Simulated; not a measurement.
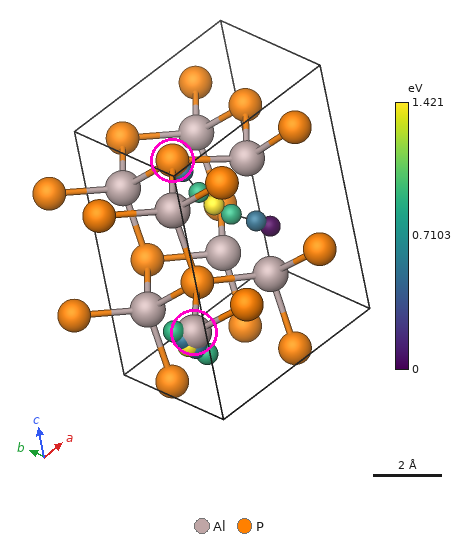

A nudged-elastic-band calculation for a defect cell of composition Al$_{8}$P$_{7}$ with a P vacancy (15 atoms in the cell). Images are numbered from 0 (start) to 6 (end). The start is drawn whole; smaller spheres mark the moving atoms (P, Al) in the later images, joined by lines and coloured by the energy of the image relative to the start. Style: ball-and-stick. Shown: the reduced simulation cell (origin moved), slightly off an axis. The atoms that move most are ringed. Lengths and directions refer to the drawn axes. Bonds to atoms that aren't drawn are left out.

All numbers below come from DFT, PAW plane waves, PBE. Settings: plane-wave cutoff 420 eV; k-point mesh 2 × 2 × 2; Gaussian smearing 0.1 eV; 5 movable images; climbing image; force threshold 0.1 eV/Å; iteration limit 40.

Q: What moves, how far, and at what cost in energy?

A: A P atom travels furthest, 3.84 Å from end to end, along [1 0 −1], on a path that bends up to 0.41 Å away from the straight line. At the highest image its nearest neighbour (Al) is 2.32 Å away, against 2.35 Å at the start, and the surrounding atoms stand up to 0.63 Å off the mean of their end positions. The barrier is about 1.42 eV in both directions, with image 3 at the top; the ends have the same energy. The band converged in 9 iterations. The largest component of the band force went from 81 to 0.059 eV/Å. The climbing image converged on the top of the path. Its curvatures weren't checked. The force threshold of 0.1 eV/Å is loose, so the barrier is approximate.

Limits of the set-up: the k-point mesh may be coarse for a cell with partly filled bands; the periodic images lie only 7.7 Å apart, so the values are limited by the cell's size.

Cost: the run behind this (15 atoms in its input) took 82 s of wall time on 4 threads of Intel Xeon Platinum 8488C (Sapphire Rapids), with a peak memory of 1.1 GiB. Command: `dft run input.yaml --threads 4 --pin off --max-ram 8192MiB --backend cpu --events-out ev --progress --plain --runs-dir out`. The host was shared with other jobs. The program was a development build.
